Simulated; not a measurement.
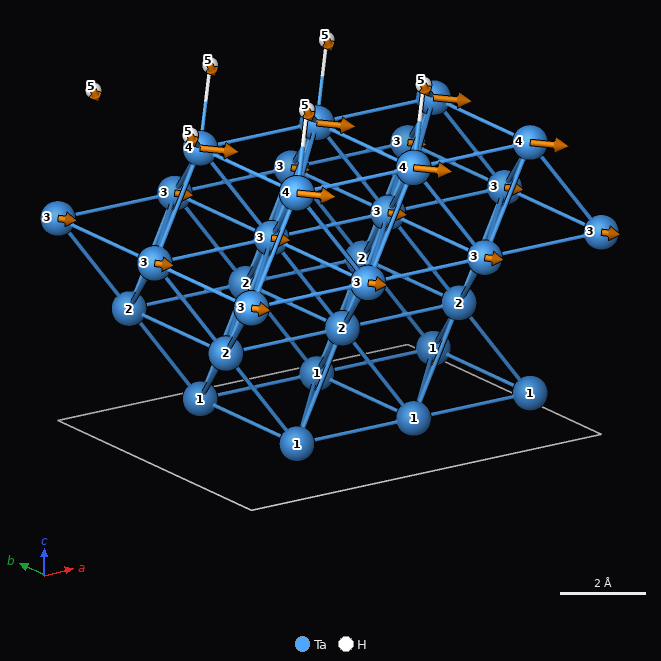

A constrained relaxation of a slab of composition Ta$_{4}$H (cut from the Fm-3m phase). The starting structure is drawn; orange arrows show the displacements, at their true length.

The picture is a ball-and-stick view of the 3 × 2 repeat of the cell, outlined in the plane, without the vacuum, seen from a free direction.

Case: H put at a bridge Ta-Ta site. The slab is the (1 1 1) face of Ta with H on it. 2 atoms are held fixed.

These are results of DFT PBEsol, scalar-relativistic, plane waves, PAW, not measurements. Settings: plane-wave cutoff 420 eV; k-point mesh 12 × 12 × 1; occupations gaussian; smearing width 0.1 eV; no spin polarisation; dipole correction; atoms relaxed in a fixed cell; force threshold 0.03 eV/Å; at most 70 steps.

Question: Atoms of which element are displaced furthest, and by how much?

Answer: Tantalum: up to 0.96 Å, against 0.35 Å for hydrogen.

Question: Describe the change and its energy.

Answer: The energy falls by 0.530 eV per cell of the calculation in 10 accepted moves (11 points after the start). Largest force component: 0.98 eV/Å at the start, 0.0048 eV/Å at the end. The line search rejected the trial step at point 1 of the run, counted from 0. The atom that moves furthest is Ta4 (0.96 Å within the plane). By element the largest moves are Ta 0.96 Å, H 0.35 Å. The lattice vectors keep their values. Some distances before and after: Ta4–H5 2.906 → 2.025 Å, Ta2–Ta3 2.951 → 2.685 Å, Ta3–Ta4 2.942 → 2.703 Å, Ta3–Ta4 (another image) 2.942 → 3.121 Å. New near contacts form, among them: Ta4–H5 (2.91 → 2.03 Å). Cost: 3.1 min on 2 threads of Arm Neoverse V1 (shared host), peak memory 0.54 GiB.

Limits of the set-up: the periodic images lie only 3.0 Å apart, so the values are limited by the cell's size.
